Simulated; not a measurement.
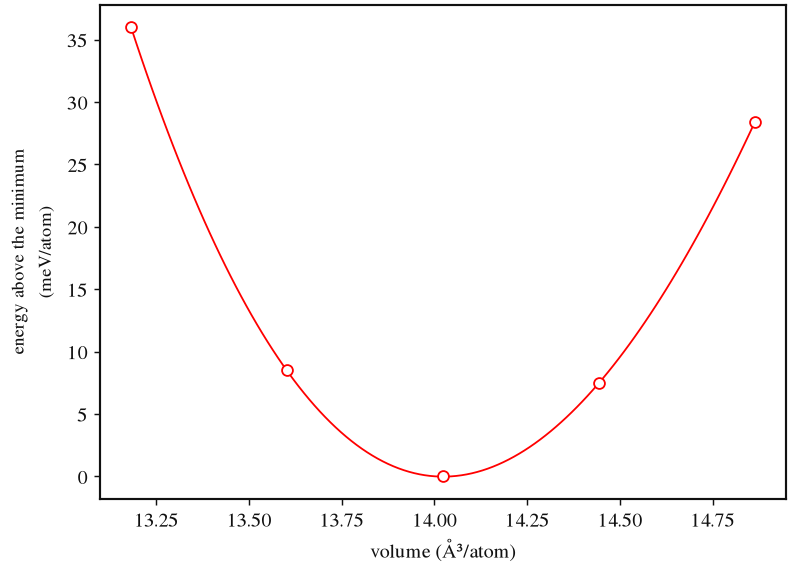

The picture above shows the energy above the minimum against volume.

How it was computed, with an electronic-structure code: third-order Birch-Murnaghan fit to density functional energies at scaled volumes of the given relaxed cell, shape and atoms relaxed at each volume (as far as symmetry leaves them free); energies count from the fitted minimum; plane waves with PAW datasets, Γ-centred k mesh. Level: PBE, collinear spin. The state reached is ferromagnetic.

### For which of these solids was it computed?
A. FePt, P4/mmm (No. 123)
B. MnSb, P6_3/mmc (No. 194)
C. NiO, Fm-3m (No. 225)

A, FePt: energy above the minimum from 0.0 meV/atom to 36.0 meV/atom, V0 14.02 Å³/atom, B0 202 GPa. The others give: NiO, energy above the minimum from 0.0 meV/atom to 19.4 meV/atom, V0 9.373 Å³/atom, B0 165 GPa; MnSb, energy above the minimum from 0.1 meV/atom to 14.7 meV/atom, V0 20.34 Å³/atom, B0 58.8 GPa.

For NiO, limits of the calculation: another magnetic order may lie lower.

Time and hardware: 15 of the runs behind this (inputs of 2 to 4 atoms) needed 11 s to 2 min of wall time each (median 30 s), on one thread of various AMD EPYC and Arm Neoverse processors. The hosts were shared, and the program was a development build.
